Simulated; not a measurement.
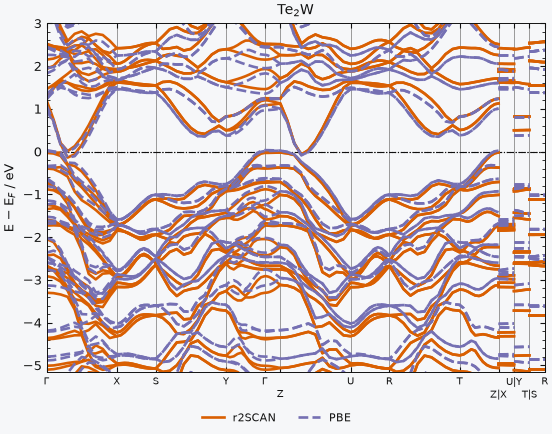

Band structures of Te₂W, space group Pmn2_1, 12 atoms in the cell, by two methods on the same cell. Each is counted from its own Fermi level.

What changes from one method to the other?

Answer. Both give a metal. The 11 bands that come within 1 eV of the Fermi level differ by 0.10 eV on average and by 0.19 eV at most (between R and T).

Settings. r2SCAN: DFT r2SCAN, scalar-relativistic, plane waves, PAW, no spin polarisation, 10×6×4 k mesh, 500 eV cutoff, Gaussian smearing of 0.1 eV. PBE: DFT PBE, scalar-relativistic, plane waves, PAW, no spin polarisation, 10×6×4 k mesh, 420 eV cutoff.

Spin-orbit coupling is left out, which matters for W.

Cost: of two timed runs behind this (inputs of 12 atoms), the shorter took 7.2 min of wall time and the longer 11 min, on 4 threads of Arm Neoverse V1. The hosts were shared, and the program was a development build.
